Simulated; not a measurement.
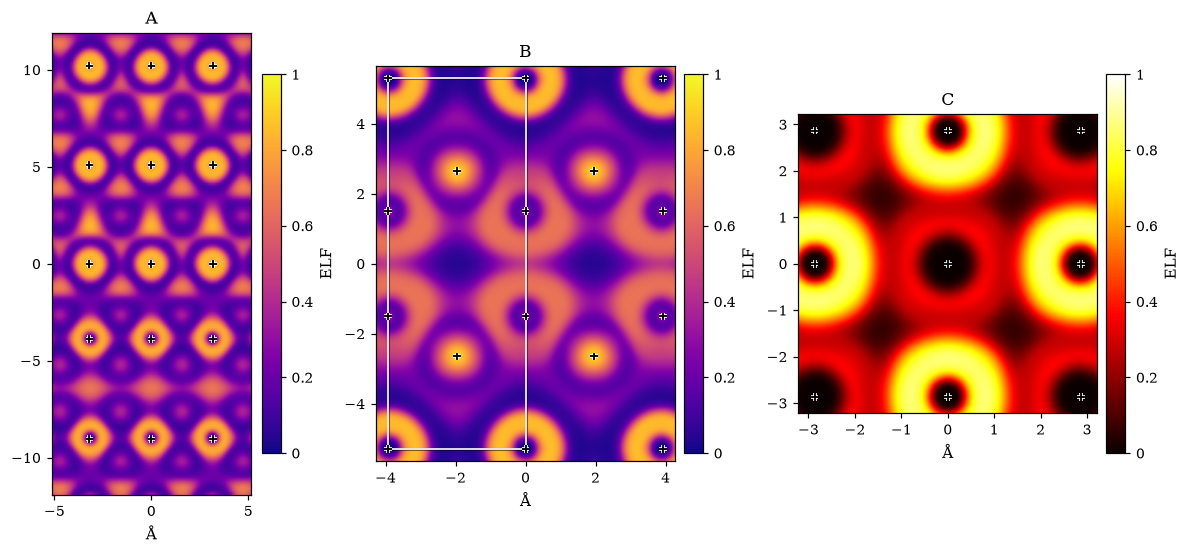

The ELF of 3 systems, each on a plane through atoms (crosses mark nuclei in the plane).

Level of theory: DFT PBEsol, scalar-relativistic, plane waves, PAW.

System 1: Hf3N2, the (010) plane of the conventional cell. Space group R-3m; a cell that goes back to a database of computed crystals (as listed there, or changed since), not necessarily the ambient phase.

System 2: SrFe2As2, the (010) plane of the conventional cell. Space group I4/mmm; changed on purpose from its base cell (volume × 0.94, shape and atoms relaxed); computed pressure about 5 GPa in this cell; computed without spin polarisation.

```yaml
crystal:
  lattice:
    - [3.92142, 0.00000, 0.00000]
    - [0.00000, 3.92142, 0.00000]
    - [0.00000, 0.00000, 10.59073]
  atoms:
    - { symbol: Sr, position: [0.00000, 0.00000, 0.00000] }
    - { symbol: Sr, position: [0.50000, 0.50000, 0.50000] }
    - { symbol: Fe, position: [0.50000, 0.00000, 0.25000] }
    - { symbol: Fe, position: [0.00000, 0.50000, 0.75000] }
    - { symbol: Fe, position: [0.00000, 0.50000, 0.25000] }
    - { symbol: Fe, position: [0.50000, 0.00000, 0.75000] }
    - { symbol: As, position: [0.00000, 0.00000, 0.35822] }
    - { symbol: As, position: [0.50000, 0.50000, 0.85822] }
    - { symbol: As, position: [0.00000, 0.00000, 0.64178] }
    - { symbol: As, position: [0.50000, 0.50000, 0.14178] }
```

System 3: SnS, the (010) plane of the conventional cell. Space group Fm-3m.

### Match each panel to its system.

Panel A is system 1, Hf3N2: the plane holds Hf and N. Hf–Hf (3.19 Å): the ELF is about 0.20 at the midpoint: no shared electron pair shows on this line. Panel B is system 2, SrFe2As2: the plane holds Sr, Fe and As. Fe–As (2.27 Å): the ELF is about 0.40 at the midpoint. Panel C is system 3, SnS: the plane holds Sn and S. Sn–S (2.87 Å): the ELF peaks at about 0.85 in the valence shell of S, 0.8 Å from its nucleus, and drops to about 0.30 between the two atoms.

Wall time of the runs: PBEsol fixed-volume relaxation (5 atoms), 3 min on one thread; PBEsol cell relaxation (2 runs, 2 to 5 atoms), 6 s to 8.6 min each on 1 to 2 threads. They ran on Arm Neoverse V2 or Intel Xeon at 2.5 GHz (Skylake/Cascade Lake). Launch command of the longest: `dft run input.yaml --threads 2 --pin off --max-ram 5120MiB --backend cpu --events-out ev --progress --plain --runs-dir out`. This isn't a like-for-like benchmark. The hosts were shared, so the times are rough. The program was a development build.
